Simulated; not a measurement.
**Geometry relaxation of SiO2 (part 1 of 3)**

The run: geometry relaxation of SiO2 (P6₃22, 12 atoms in the cell). Method and program: DFT LDA, scalar-relativistic, plane waves, PAW, no spin polarisation.

The structure derives from a Materials Project entry.

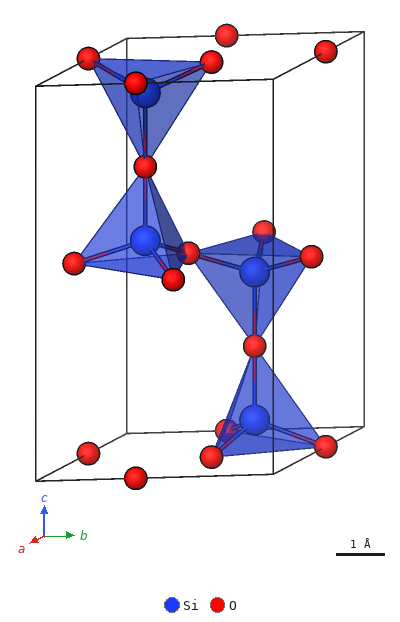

Fig. 1: The input geometry (polyhedral view of the cell of the calculation, seen slightly off an axis; polyhedra are completed across the faces of the cell). An atom can appear more than once, as a periodic image.

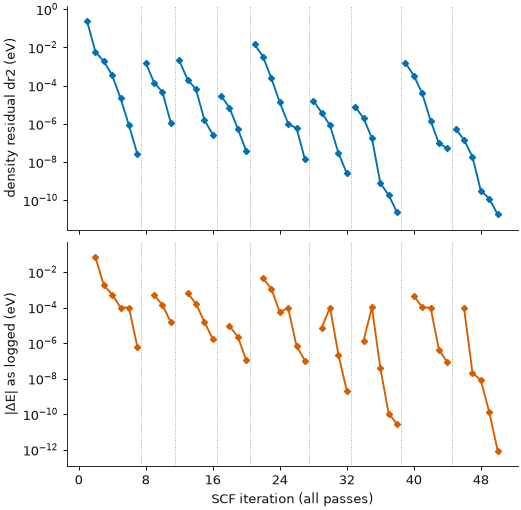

Fig. 2: Convergence of the self-consistent field: density residual dr2 and size of the energy change against the SCF iteration. The dotted lines part the SCF passes of the relaxation: geometry steps, rejected trials and re-solves on a re-selected basis. The 9 passes take 4 to 7 iterations each, 50 in all.

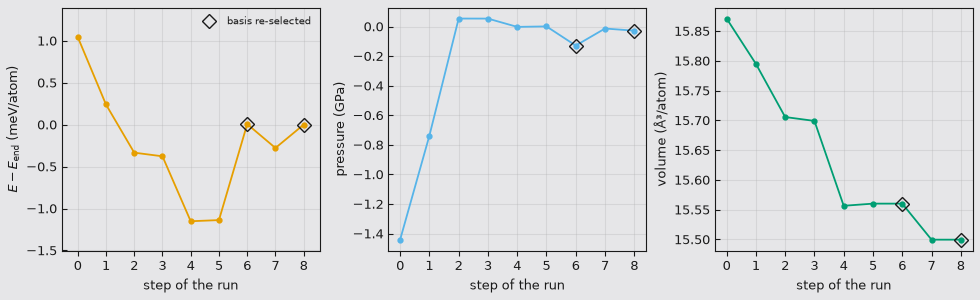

Fig. 3: Progress of the relaxation, step by step (the first geometry is step 0 here and step 1 in the log).

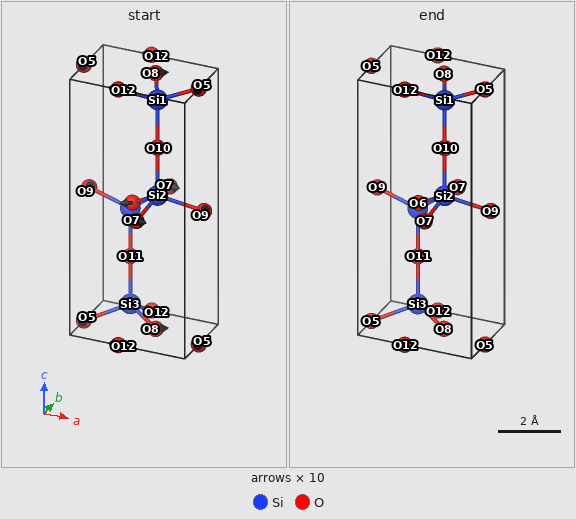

Fig. 4: Before (left) and after (right) the relaxation, at one scale (ball-and-stick view of the cell of the calculation, seen slightly off an axis). The black arrows give the displacements (without the part carried along by the change of the cell), magnified 10 times. After 6 geometry steps the energy has fallen by 1.3 meV per atom. The largest force component goes from 0.058 to 0.00066 eV/Å. Pressure: −1.44 GPa at the start and −0.03 GPa at the end. 1 further SCF at an unchanged geometry re-selected the plane-wave basis for the new cell. The largest moves relative to the cell, 0.046 Å, are those of O5, O6, O7, O8, O9 and O12. Largest moves by element: O 0.046 Å, Si 0.001 Å. The drawn cell changes as follows: a = b 5.069 → 5.015 Å (−1.1 %), c 8.558 → 8.539 Å (−0.2 %); the volume changes by −2.3 %. Among the contacts that change: Si1–O10 1.602 → 1.597 Å. Among the angles that change: Si2–O9–Si4 151.3° → 148.1°. The space group stays P6_322 (No. 182). The energy change given includes the shifts at the re-selections in mid-walk, which come without any move. A last SCF at the same geometry on a re-selected plane-wave basis shifts the energy by +0.3 meV per atom. (Atoms are counted from 1 in the order of the input.)

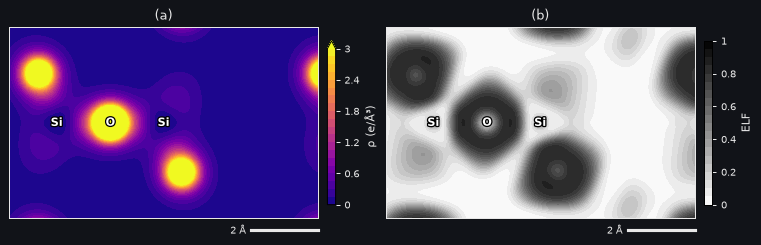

Fig. 5: (a) valence pseudo-density; (b) ELF on the (11̄0) plane of the conventional cell. The section cuts through Si and O sites. Si–O (1.60 Å): ρ is about 1.3 e/Å³ halfway; the ELF peaks at about 0.85 between the atoms (a shared but strongly polarised pair). The density dies away to nearly zero in the voids. The plotted fields are those of the smooth pseudo-waves, so they aren't physical inside the PAW spheres.

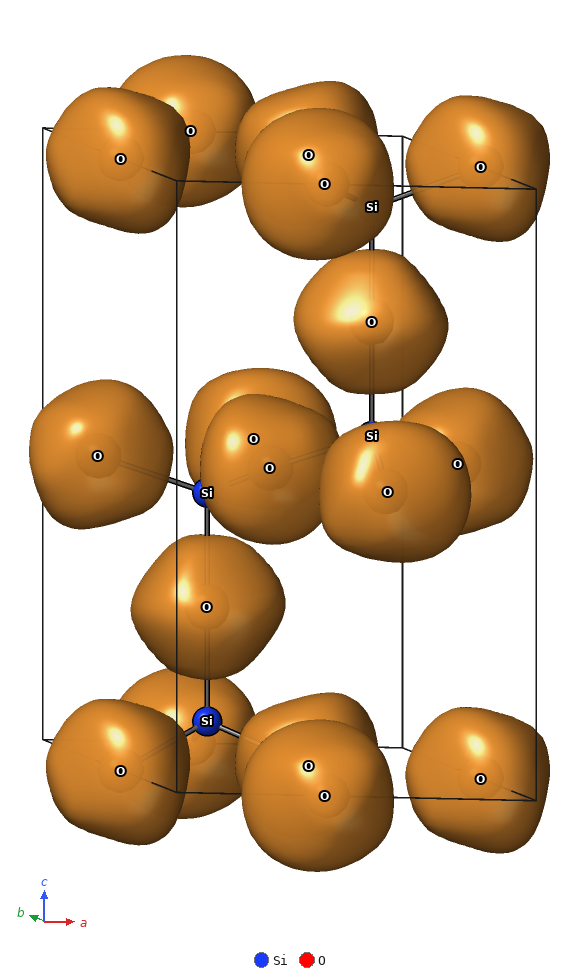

Fig. 6: Isosurface of the ELF at 0.6 (orange), seen slightly off an axis. Only the valence region is drawn (cores and ρ < 0.01 e/Å³ removed). Sticks mark near contacts. The outline is the cell set on symmetry axes.

The input that produced these results follows, with the program's output.

### The input
```yaml
crystal:
  lattice:
    - [5.0690738885, 0.0, 0.0]
    - [-2.5345369442, 4.3899467611, 0.0]
    - [0.0, 0.0, 8.55848854]
  atoms:
    - { symbol: Si, position: [0.66666667, 0.33333333, 0.9371258] }
    - { symbol: Si, position: [0.66666667, 0.33333333, 0.5628742] }
    - { symbol: Si, position: [0.33333333, 0.66666667, 0.0628742] }
    - { symbol: Si, position: [0.33333333, 0.66666667, 0.4371258] }
    - { symbol: O, position: [0.0, 0.42125874, 0.0] }
    - { symbol: O, position: [0.42125874, 0.42125874, 0.5] }
    - { symbol: O, position: [0.57874126, 0.0, 0.5] }
    - { symbol: O, position: [0.57874126, 0.57874126, 0.0] }
    - { symbol: O, position: [0.0, 0.57874126, 0.5] }
    - { symbol: O, position: [0.66666667, 0.33333333, 0.75] }
    - { symbol: O, position: [0.33333333, 0.66666667, 0.25] }
    - { symbol: O, position: [0.42125874, 0.0, 0.0] }
basis:
  ecutwfc: 420
kpoints:
  mp_grid: { grid: [6, 6, 4] }
hamiltonian:
  xc: lda
scf:
  occupations: { method: gaussian, width: 0.02 }
output:
  forces: true
  stress: true
  eigenvalues: true
  write_density: true
  write_potential: true
  elf: true
  volumetric_format: npy
relax:
  adjacent_minimum: "off"
  f_tol: 0.005
  max_steps: 80
  cell: { stress_tol: 0.05 }
```

Command:
```bash
dft run input.yaml --threads 2 --pin off --max-ram 5120MiB --backend cpu --events-out ev --progress --plain --runs-dir out
```

### Output
```
Engine: dft, x86_64-unknown-linux-gnu
Pseudopotentials: kind: paw
Pseudopotential: Si, paw, valence charge 4, recommended cutoff 420 eV (normal), Si.paw
Pseudopotential: O, paw, valence charge 6, recommended cutoff 420 eV (normal), O.paw
Functional definition: SPW92
  exchange = slater_x
  correlation = pw_c
Crystal: 12 atoms, lattice volume = 190.452 Å³
Basis set: ecut = 420 eV, 3755 PW (Γ)
Bands: 44, of which v1, the nominal top of the filled ones, is band 32 counted from 1 (31 counted from 0)
Symmetry: 12 space group operations
Space group: P6322 (ITA 182), of the structure as read, at distance tolerance 5.8e-5 Å
k-points: 21 of 144 (time reversal used)
Non-local potential: Si, projectors of the file, l = 0: 2, l = 1: 2, l = 2: 2
Non-local potential: O, projectors of the file, l = 0: 2, l = 1: 2, l = 2: 1
PAW form: soft (Blöchl's): semilocal exchange-correlation on the pseudo side does not see the compensation charge
PAW frozen core: Si, regenerated for the run's functional, and the local potential with it (the file was generated under x = pbe(κ = 0.804, μ = 0.2195149727645171), c = pbe(β = 0.06672455060314922))
PAW frozen core: O, regenerated for the run's functional, and the local potential with it (the file was generated under x = pbe(κ = 0.804, μ = 0.2195149727645171), c = pbe(β = 0.06672455060314922))
PAW one-centre angular grid: Si, 110 points (default); XC on 64 Gauss nodes
PAW one-centre angular grid: O, 110 points (default); XC on 64 Gauss nodes
Initial density: superposition of atomic densities (neutral atoms: chi_scale 0, normalization atom), corrected by the library's trained network
Initial wavefunctions: pseudopotential atomic-orbital guess
Functional: x = slater, c = lda
SCF iter   1: F=—  HF=-6890.737248 eV  |F-HF|=—  |Δ(HF+E_count)|=         —  Δρ=1.20e-2  dr2=2.42e-1  ethr=1.77e-3  ⟨swp⟩=8.0  Hψ=4924  notcnv=0  defer=13
preconditioner: auto → Resta (q_TF=auto, 2.275 Å⁻¹)  ε∞=2.8  [insulator: Δε(μ)=5.199 eV  Ē_g=16.183 eV  σ=0.020 eV  W_gap=1.00  n_scr=36 (ndim 8)  ℏωp=21.5 eV  f_vac=0.290  D(μ)=0.00/eV (n_scr^D=0)  ε∞_Penn≈2.8]
SCF iter   2: F=—  HF=-6890.668026 eV  |F-HF|=—  |Δ(HF+E_count)|=   6.92e-2  Δρ=3.20e-3  dr2=5.95e-3  ethr=3.77e-4  ⟨swp⟩=2.6  Hψ=1790  notcnv=0  defer=94
SCF iter   3: F=—  HF=-6890.666174 eV  |F-HF|=—  |Δ(HF+E_count)|=   1.85e-3  Δρ=1.38e-3  dr2=1.91e-3  ethr=9.30e-6  ⟨swp⟩=3.0  Hψ=1625  notcnv=0  defer=94
SCF iter   4: F=—  HF=-6890.665625 eV  |F-HF|=—  |Δ(HF+E_count)|=   5.49e-4  Δρ=5.66e-4  dr2=3.56e-4  ethr=2.98e-6  ⟨swp⟩=1.0  Hψ=830  notcnv=0  defer=94
SCF iter   5: F=—  HF=-6890.665524 eV  |F-HF|=—  |Δ(HF+E_count)|=   1.02e-4  Δρ=1.27e-4  dr2=2.21e-5  ethr=5.57e-7  ⟨swp⟩=2.0  Hψ=1299  notcnv=0  defer=94
SCF iter   6: F=—  HF=-6890.665422 eV  |F-HF|=—  |Δ(HF+E_count)|=   1.02e-4  Δρ=2.08e-5  dr2=8.56e-7  ethr=3.46e-8  ⟨swp⟩=2.0  Hψ=1301  notcnv=0  defer=94
SCF iter   7: F=-6890.665422 eV  HF=-6890.665422 eV  |F-HF|=7.11e-8  |Δ(HF+E_count)|=   6.41e-7  Δρ=3.83e-6  dr2=2.69e-8  ethr=1.56e-10  ⟨swp⟩=17.1  Hψ=7501  notcnv=0
SCF 1 converged in 7 iterations: F = -6890.665422 eV  dr2 = 2.69e-8
  greatest PAW one-centre occupation: 0.856 electrons in one spin orbital (limit 2), on the O atom at site 11 (counted from 0), in its partial waves of l = 0
relax step   1: F+E_penalty+E_count = -6890.66542246 eV  Δ(F+E_penalty+E_count) = +0.000e0 eV  max|allowed force component| = 5.796e-2 eV/Å  Δτ_max = 0.0000 Å  P = -1.441 GPa  Ω = 190.452 Å³  (7 SCF iters, dr2 threshold 1.00e-7 eV, accepted)
Crystal: 12 atoms, lattice volume = 189.539 Å³
Initial density: handed on by an earlier stage of this run
Initial wavefunctions: those handed on with the density
iter 1 solved again at ethr=2.94e-6 eV; its pass at ethr=3.10e-3 eV (dr2=1.88e-3 eV) is discarded
SCF iter   1: F=—  HF=-6890.675745 eV  |F-HF|=—  |Δ(HF+E_count)|=         —  Δρ=9.63e-4  dr2=1.60e-3  ethr=2.94e-6  ⟨swp⟩=3.6  Hψ=3431  notcnv=0
preconditioner: auto → Resta (q_TF=auto, 2.277 Å⁻¹)  ε∞=2.7  [insulator: Δε(μ)=5.412 eV  Ē_g=16.363 eV  σ=0.020 eV  W_gap=1.00  n_scr=36 (ndim 8)  ℏωp=21.6 eV  f_vac=0.278  D(μ)=0.00/eV (n_scr^D=0)  ε∞_Penn≈2.7]
SCF iter   2: F=—  HF=-6890.675238 eV  |F-HF|=—  |Δ(HF+E_count)|=   5.08e-4  Δρ=3.23e-4  dr2=1.47e-4  ethr=2.50e-6  ⟨swp⟩=2.0  Hψ=1428  notcnv=0
SCF iter   3: F=—  HF=-6890.675096 eV  |F-HF|=—  |Δ(HF+E_count)|=   1.42e-4  Δρ=1.44e-4  dr2=4.69e-5  ethr=2.30e-7  ⟨swp⟩=2.0  Hψ=1348  notcnv=0
SCF iter   4: F=-6890.675082 eV  HF=-6890.675081 eV  |F-HF|=9.05e-7  |Δ(HF+E_count)|=   1.53e-5  Δρ=2.01e-5  dr2=1.14e-6  ethr=1.87e-9  ⟨swp⟩=11.9  Hψ=8269  notcnv=0
SCF 2 converged in 4 iterations: F = -6890.675082 eV  dr2 = 1.14e-6
relax step   2: F+E_penalty+E_count = -6890.67508180 eV  Δ(F+E_penalty+E_count) = -9.659e-3 eV  max|allowed force component| = 1.829e-2 eV/Å  Δτ_max = 0.0017 Å  P = -0.738 GPa  Ω = 189.539 Å³  energy of the carried Pulay correction = +3.815e-3 eV  (4 SCF iters, dr2 threshold 1.20e-6 eV, accepted)
Crystal: 12 atoms, lattice volume = 188.467 Å³
iter 1 solved again at ethr=3.93e-6 eV; its pass at ethr=3.10e-3 eV (dr2=2.52e-3 eV) is discarded
SCF iter   1: F=—  HF=-6890.682816 eV  |F-HF|=—  |Δ(HF+E_count)|=         —  Δρ=1.11e-3  dr2=2.13e-3  ethr=3.93e-6  ⟨swp⟩=4.1  Hψ=3649  notcnv=0
preconditioner: auto → Resta (q_TF=auto, 2.279 Å⁻¹)  ε∞=2.7  [insulator: Δε(μ)=5.430 eV  Ē_g=16.405 eV  σ=0.020 eV  W_gap=1.00  n_scr=36 (ndim 8)  ℏωp=21.6 eV  f_vac=0.276  D(μ)=0.00/eV (n_scr^D=0)  ε∞_Penn≈2.7]
SCF iter   2: F=—  HF=-6890.682153 eV  |F-HF|=—  |Δ(HF+E_count)|=   6.63e-4  Δρ=3.86e-4  dr2=2.07e-4  ethr=3.33e-6  ⟨swp⟩=2.0  Hψ=1428  notcnv=0
SCF iter   3: F=—  HF=-6890.681987 eV  |F-HF|=—  |Δ(HF+E_count)|=   1.67e-4  Δρ=1.73e-4  dr2=6.54e-5  ethr=3.24e-7  ⟨swp⟩=2.0  Hψ=1251  notcnv=0
SCF iter   4: F=—  HF=-6890.681970 eV  |F-HF|=—  |Δ(HF+E_count)|=   1.64e-5  Δρ=2.48e-5  dr2=1.66e-6  ethr=1.02e-7  ⟨swp⟩=2.0  Hψ=1596  notcnv=0
SCF iter   5: F=-6890.681972 eV  HF=-6890.681972 eV  |F-HF|=1.30e-7  |Δ(HF+E_count)|=   1.74e-6  Δρ=1.41e-5  dr2=2.75e-7  ethr=1.87e-9  ⟨swp⟩=12.9  Hψ=7572  notcnv=0
SCF 3 converged in 5 iterations: F = -6890.681972 eV  dr2 = 2.75e-7
  greatest PAW one-centre occupation: 0.857 electrons in one spin orbital (limit 2), on the O atom at site 4 (counted from 0), in its partial waves of l = 0
relax step   3: F+E_penalty+E_count = -6890.68197203 eV  Δ(F+E_penalty+E_count) = -6.890e-3 eV  max|allowed force component| = 2.633e-2 eV/Å  Δτ_max = 0.0031 Å  P = +0.054 GPa  Ω = 188.467 Å³  energy of the carried Pulay correction = +8.319e-3 eV  (5 SCF iters, dr2 threshold 1.20e-6 eV, accepted)
Crystal: 12 atoms, lattice volume = 188.389 Å³
iter 1 solved again at ethr=4.25e-8 eV; its pass at ethr=3.10e-3 eV (dr2=2.72e-5 eV) is discarded
SCF iter   1: F=—  HF=-6890.682504 eV  |F-HF|=—  |Δ(HF+E_count)|=         —  Δρ=1.49e-4  dr2=2.98e-5  ethr=4.25e-8  ⟨swp⟩=2.9  Hψ=3712  notcnv=0
preconditioner: auto → Resta (q_TF=auto, 2.279 Å⁻¹)  ε∞=2.7  [insulator: Δε(μ)=5.414 eV  Ē_g=16.393 eV  σ=0.020 eV  W_gap=1.00  n_scr=36 (ndim 8)  ℏωp=21.6 eV  f_vac=0.277  D(μ)=0.00/eV (n_scr^D=0)  ε∞_Penn≈2.7]
SCF iter   2: F=—  HF=-6890.682495 eV  |F-HF|=—  |Δ(HF+E_count)|=   9.29e-6  Δρ=7.61e-5  dr2=6.96e-6  ethr=4.25e-8  ⟨swp⟩=2.0  Hψ=1442  notcnv=0
SCF iter   3: F=—  HF=-6890.682493 eV  |F-HF|=—  |Δ(HF+E_count)|=   2.25e-6  Δρ=1.99e-5  dr2=5.46e-7  ethr=1.09e-8  ⟨swp⟩=2.3  Hψ=1339  notcnv=0
SCF iter   4: F=-6890.682493 eV  HF=-6890.682493 eV  |F-HF|=1.48e-9  |Δ(HF+E_count)|=   1.13e-7  Δρ=5.37e-6  dr2=3.80e-8  ethr=6.77e-11  ⟨swp⟩=8.7  Hψ=6774  notcnv=0
SCF 4 converged in 4 iterations: F = -6890.682493 eV  dr2 = 3.80e-8
  greatest PAW one-centre occupation: 0.857 electrons in one spin orbital (limit 2), on the O atom at site 8 (counted from 0), in its partial waves of l = 0
relax step   4: F+E_penalty+E_count = -6890.68249255 eV  Δ(F+E_penalty+E_count) = -5.205e-4 eV  max|allowed force component| = 2.569e-2 eV/Å  Δτ_max = 0.0014 Å  P = +0.054 GPa  Ω = 188.389 Å³  energy of the carried Pulay correction = +8.649e-3 eV  (4 SCF iters, dr2 threshold 4.33e-8 eV, accepted)
Crystal: 12 atoms, lattice volume = 186.678 Å³
Basis set: ecut = 420 eV, 3671 PW (Γ)
iter 1 solved again at ethr=2.18e-5 eV; its pass at ethr=3.10e-3 eV (dr2=1.40e-2 eV) is discarded
SCF iter   1: F=—  HF=-6890.697608 eV  |F-HF|=—  |Δ(HF+E_count)|=         —  Δρ=3.28e-3  dr2=1.44e-2  ethr=2.18e-5  ⟨swp⟩=3.9  Hψ=4687  notcnv=0
preconditioner: auto → Resta (q_TF=auto, 2.282 Å⁻¹)  ε∞=2.8  [insulator: Δε(μ)=5.415 eV  Ē_g=16.397 eV  σ=0.020 eV  W_gap=1.00  n_scr=36 (ndim 8)  ℏωp=21.7 eV  f_vac=0.270  D(μ)=0.00/eV (n_scr^D=0)  ε∞_Penn≈2.8]
SCF iter   2: F=—  HF=-6890.693078 eV  |F-HF|=—  |Δ(HF+E_count)|=   4.53e-3  Δρ=1.67e-3  dr2=3.37e-3  ethr=2.18e-5  ⟨swp⟩=2.2  Hψ=1433  notcnv=0
SCF iter   3: F=—  HF=-6890.691937 eV  |F-HF|=—  |Δ(HF+E_count)|=   1.14e-3  Δρ=4.27e-4  dr2=2.41e-4  ethr=5.26e-6  ⟨swp⟩=2.2  Hψ=1368  notcnv=0
SCF iter   4: F=—  HF=-6890.691881 eV  |F-HF|=—  |Δ(HF+E_count)|=   5.60e-5  Δρ=1.05e-4  dr2=1.36e-5  ethr=3.77e-7  ⟨swp⟩=2.0  Hψ=1458  notcnv=0
SCF iter   5: F=—  HF=-6890.691783 eV  |F-HF|=—  |Δ(HF+E_count)|=   9.79e-5  Δρ=2.10e-5  dr2=1.04e-6  ethr=2.12e-8  ⟨swp⟩=2.4  Hψ=1593  notcnv=0
SCF iter   6: F=—  HF=-6890.691784 eV  |F-HF|=—  |Δ(HF+E_count)|=   7.00e-7  Δρ=2.04e-5  dr2=5.94e-7  ethr=1.63e-9  ⟨swp⟩=2.0  Hψ=1494  notcnv=0
SCF iter   7: F=-6890.691784 eV  HF=-6890.691784 eV  |F-HF|=1.52e-8  |Δ(HF+E_count)|=   1.05e-7  Δρ=2.75e-6  dr2=1.43e-8  ethr=6.44e-11  ⟨swp⟩=9.2  Hψ=7139  notcnv=0
SCF 5 converged in 7 iterations: F = -6890.691784 eV  dr2 = 1.43e-8
relax step   5: F+E_penalty+E_count = -6890.69178384 eV  Δ(F+E_penalty+E_count) = -9.291e-3 eV  max|allowed force component| = 2.978e-3 eV/Å  Δτ_max = 0.0312 Å  P = -0.002 GPa  Ω = 186.678 Å³  energy of the carried Pulay correction = +1.589e-2 eV  (7 SCF iters, dr2 threshold 4.12e-8 eV, accepted)
Crystal: 12 atoms, lattice volume = 186.722 Å³
iter 1 solved again at ethr=2.10e-8 eV; its pass at ethr=3.10e-3 eV (dr2=1.34e-5 eV) is discarded
SCF iter   1: F=—  HF=-6890.691730 eV  |F-HF|=—  |Δ(HF+E_count)|=         —  Δρ=1.04e-4  dr2=1.66e-5  ethr=2.10e-8  ⟨swp⟩=2.9  Hψ=3903  notcnv=0
preconditioner: auto → Resta (q_TF=auto, 2.282 Å⁻¹)  ε∞=2.8  [insulator: Δε(μ)=5.413 eV  Ē_g=16.393 eV  σ=0.020 eV  W_gap=1.00  n_scr=36 (ndim 8)  ℏωp=21.7 eV  f_vac=0.272  D(μ)=0.00/eV (n_scr^D=0)  ε∞_Penn≈2.8]
SCF iter   2: F=—  HF=-6890.691723 eV  |F-HF|=—  |Δ(HF+E_count)|=   7.41e-6  Δρ=5.22e-5  dr2=3.88e-6  ethr=2.10e-8  ⟨swp⟩=2.2  Hψ=1380  notcnv=0
SCF iter   3: F=—  HF=-6890.691621 eV  |F-HF|=—  |Δ(HF+E_count)|=   1.02e-4  Δρ=2.32e-5  dr2=8.37e-7  ethr=6.06e-9  ⟨swp⟩=2.0  Hψ=1446  notcnv=0
SCF iter   4: F=—  HF=-6890.691621 eV  |F-HF|=—  |Δ(HF+E_count)|=   2.30e-7  Δρ=4.22e-6  dr2=3.02e-8  ethr=1.31e-9  ⟨swp⟩=2.0  Hψ=1441  notcnv=0
SCF iter   5: F=-6890.691621 eV  HF=-6890.691621 eV  |F-HF|=5.57e-10  |Δ(HF+E_count)|=   2.05e-9  Δρ=1.13e-6  dr2=2.63e-9  ethr=1.27e-11  ⟨swp⟩=9.8  Hψ=5645  notcnv=0
SCF 6 converged in 5 iterations: F = -6890.691621 eV  dr2 = 2.63e-9
  greatest PAW one-centre occupation: 0.857 electrons in one spin orbital (limit 2), on the O atom at site 11 (counted from 0), in its partial waves of l = 0
relax step   6: F+E_penalty+E_count = -6890.69162067 eV  Δ(F+E_penalty+E_count) = +1.632e-4 eV  max|allowed force component| = 9.608e-4 eV/Å  Δτ_max = 0.0008 Å  P = +0.001 GPa  Ω = 186.722 Å³  energy of the carried Pulay correction = +1.571e-2 eV  (5 SCF iters, dr2 threshold 8.13e-9 eV, accepted)
Initial wavefunctions: pseudopotential atomic-orbital guess (no wavefunctions were taken with the density)
iter 1 solved again at ethr=3.78e-7 eV; its pass at ethr=3.10e-3 eV (dr2=2.42e-4 eV) is discarded
```

A run of the LDA cell relaxation behind this (12 atoms in its input) needed 63 s of wall time on 2 threads of Arm Neoverse V2, with a peak memory of 0.45 GiB. The host was shared with other jobs. The program was a development build.
